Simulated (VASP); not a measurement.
System: corundum-type Al₂O₃, space group R-3c, 10 atoms in the primitive cell.

```cif
data_structure
_symmetry_space_group_name_H-M 'R-3c:H'
_symmetry_Int_Tables_number 167
_cell_length_a 4.7605
_cell_length_b 4.7605
_cell_length_c 12.9956
_cell_angle_alpha 90.000
_cell_angle_beta 90.000
_cell_angle_gamma 120.000
_cell_volume 255.05
loop_
_atom_site_label
_atom_site_type_symbol
_atom_site_symmetry_multiplicity
_atom_site_Wyckoff_symbol
_atom_site_fract_x
_atom_site_fract_y
_atom_site_fract_z
_atom_site_occupancy
Al1 Al 12 c 0.66667 0.33333 0.18549 1
O1 O 18 e 0.97335 0.64001 0.08333 1
```

Computed with VASP: PBE, VASP PAW PBE potentials, release 64 (Al, O_h), no spin polarisation, no spin-orbit coupling, 7×7×7 k mesh, 900 eV cutoff, Fermi-Dirac smearing of 0.05 eV.

What does the calculation give for the electronic structure? The path is Γ–L–B1|B–Z–Γ–X|Q–F–P1–Z|L–P.

An insulator. The gap along this path is 6.22 eV and direct: both edges lie at Γ. The top valence level at Γ is a single band, not degenerate (spin aside). The next level lies only 0.04 eV lower. The direct gaps are 9.06 eV at Z and 6.22 eV at Γ.

LDA, GGA and most meta-GGA functionals understate gaps. In reduced coordinates of the cell that was run, L is (0.5, 0, 0), B1 is (0.5, 0.234, −0.234), B is (0.766, 0.5, 0.234), Z is (0.5, 0.5, 0.5), X is (0.367, 0, −0.367), Q is (0.633, 0.367, 0), F is (0.5, 0.5, 0), P1 is (0.633, 0.633, 0.234) and P is (0.766, 0.367, 0.367).

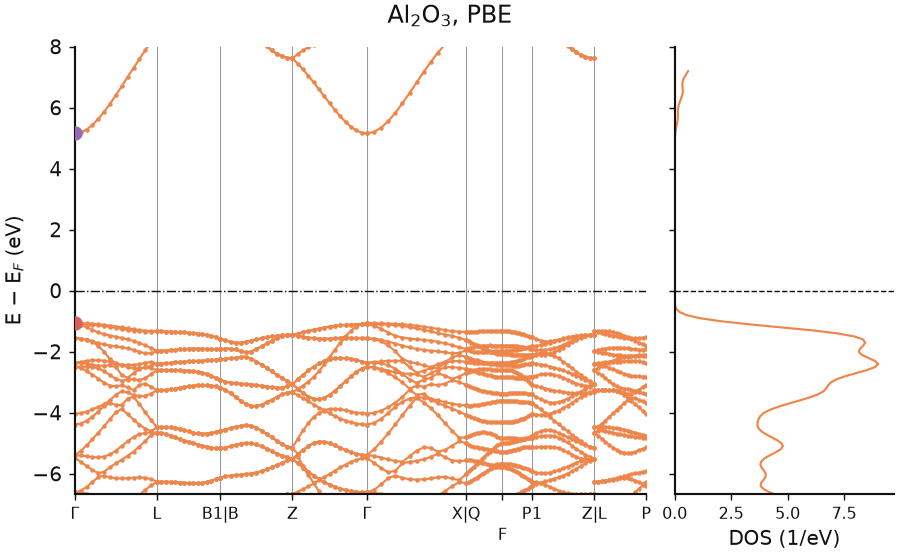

Band structure and density of states. Energies are counted from the Fermi level. The DOS curve is built from the levels of the k mesh with Gaussians 0.55 eV wide, which also blur the band edges; ripples of that width can come from the mesh.

The PBE band structure behind this (10 atoms in its input) took 12 min of wall time on one MPI rank of AMD EPYC 9R14 (Zen 4). Command: `mpirun -np 1 vasp_std > vasp.out`. The host was shared, so the time is rough.
